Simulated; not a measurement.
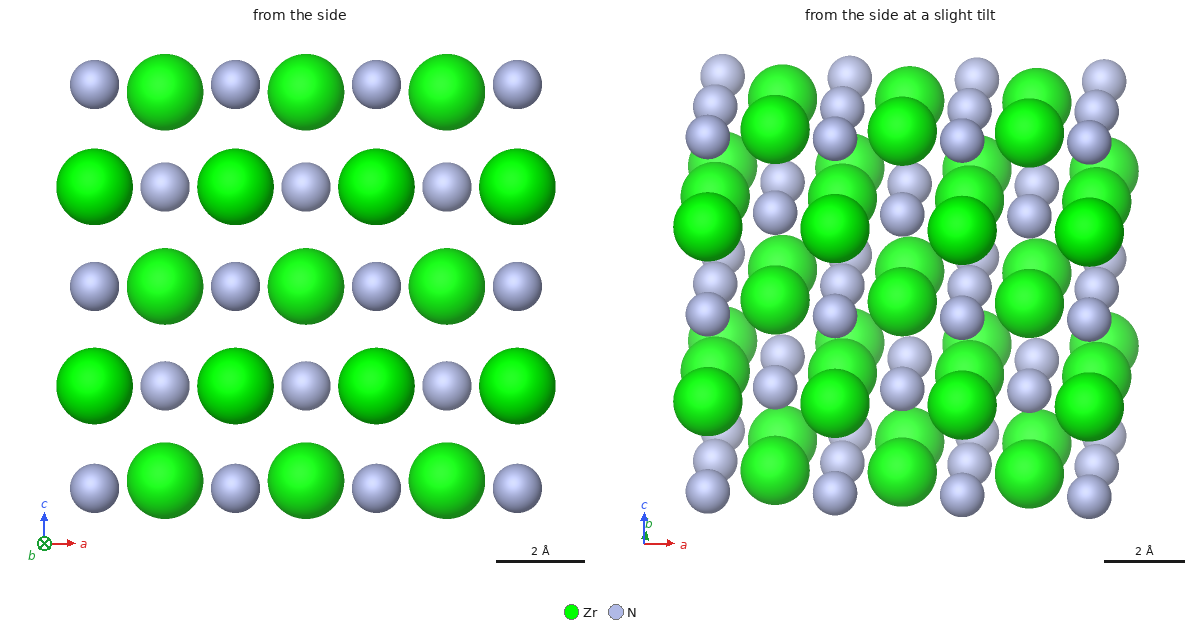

A spheres-only picture of a periodic slab, seen from the side and from the side at a slight tilt. The surface normal points up in side views; the vacuum is left out. 3×2 cells are drawn in the plane, with atoms at the edges repeated.

The cell holds 5 Zr, 5 N. The slab was cut from bulk ZrN (Fm-3m).

**How is each face terminated?**

The top face ends in N and Zr, the bottom face in N and Zr. The two faces are alike.

**How thick is it?**

About 9 Å from the lowest to the highest atom.

**How are the atomic planes stacked?**

Five planes: ZrN / ZrN / ZrN / ZrN / ZrN.

**What is the orientation of the surface?**

(1 0 0).

The numbers come from DFT PBEsol, scalar-relativistic, plane waves, PAW, using a basis cut at 420 eV, k-points on an 11×11×1 grid, Gaussian smearing of 0.1 eV, no spin polarisation.

**State the work functions.**

2.38 eV on both faces.

Origin of the cell: a structure based on an entry of the Crystallography Open Database, from which, or from its relaxed cell, a slab was cut. The atoms were relaxed in a fixed cell with DFT PBEsol, scalar-relativistic, plane waves, PAW.

Timing: the PBEsol relaxation behind this (10 atoms in its input) took 3 min on one thread of Intel Xeon Platinum 8375C (Ice Lake), with a peak memory of 0.58 GiB. Launch command: `dft run input.yaml --threads 1 --pin off --max-ram 2560MiB --backend cpu --events-out ev --progress --plain --runs-dir out`. The host was shared with other jobs. The program was a development build.
